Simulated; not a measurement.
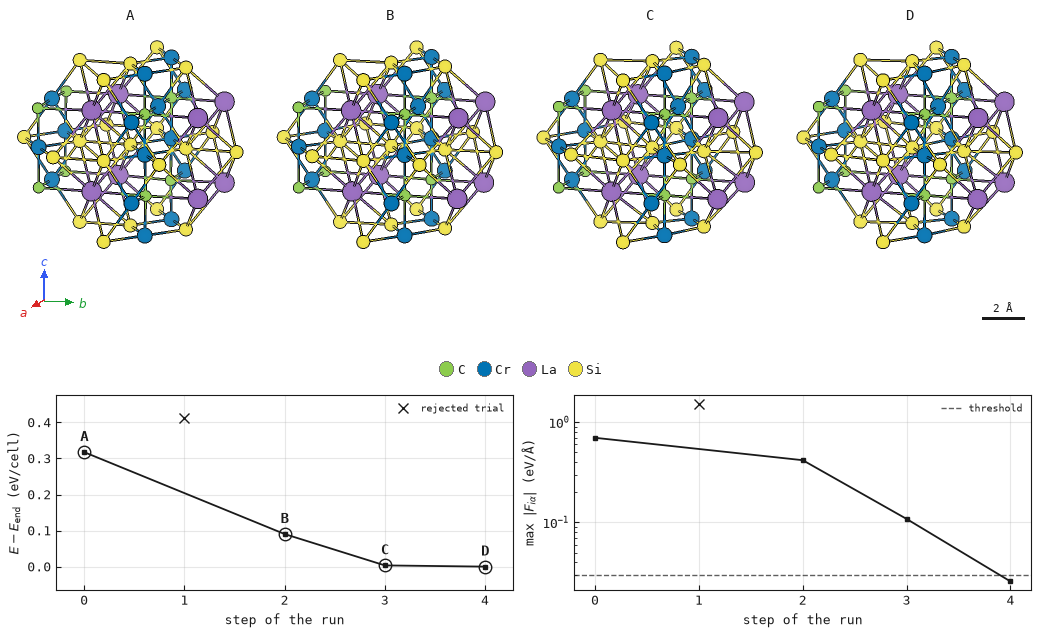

Frames of a relaxation of a defect cell of composition La₄Cr₇Si₈C₄, marked on the history of the run. A ball-and-stick model of the atoms within 5.8 Å of the atom that moves most (axes of the larger cell on standard axes (2 times the calculation's cell) (origin shifted)), seen slightly off an axis.

Atoms near the defect were shaken at random by about 0.05 Å in each direction, so part of the fall in energy undoes that.

The calculation used DFT PBEsol, scalar-relativistic, plane waves, PAW. Set-up: plane-wave cutoff 420 eV; k-point mesh 4 × 4 × 4; occupations gaussian; smearing width 0.05 eV; mesh shifted by (0.5, 0.5, 0.5); no spin polarisation; atoms relaxed in a fixed cell; force threshold 0.03 eV/Å; at most 40 steps.

> What happens along the run?

The largest moves, 0.17 Å, are those of Si atoms. By element the largest moves are Si 0.17 Å, C 0.09 Å, Cr 0.05 Å, La 0.04 Å. The lattice vectors keep their values. Among the contacts that change: La–Si 3.085 → 3.196 Å, C–Cr 2.043 → 1.959 Å, Si–Si 2.565 → 2.632 Å, Cr–Si 2.433 → 2.489 Å. Among the angles between lasting bonds that change: Si–Cr–Si 70.7° → 63.5°, Si–Cr–Si 109.3° → 116.5°, Si–Cr–Si 70.7° → 65.7°. Over 3 accepted moves (4 points after the start) the energy falls by 0.317 eV per cell of the calculation. Largest force component: 0.7 eV/Å at the start, 0.026 eV/Å at the end. The line search rejected the trial step at point 1 of the run, counted from 0. From step 0 to 2: Si atoms move most (0.08 Å), energy −0.227 eV per cell of the calculation. From step 2 to 3: Si atoms move most (0.10 Å), energy −86.9 meV per cell of the calculation. From step 3 to 4: energy −3.4 meV per cell of the calculation.

Limits of the set-up: the periodic images lie only 7.8 Å apart, so the values are limited by the cell's size; an element that often carries a moment was run without spin polarisation.

The PBEsol relaxation behind this (23 atoms in its input) took 2.5 min of wall time on 8 threads of Arm Neoverse V2, with a peak memory of 2.4 GiB. Command: `dft run input.yaml --threads 8 --pin off --max-ram 14336MiB --backend cpu --events-out ev --progress --plain --runs-dir out`. The host was shared, and the program was a development build.
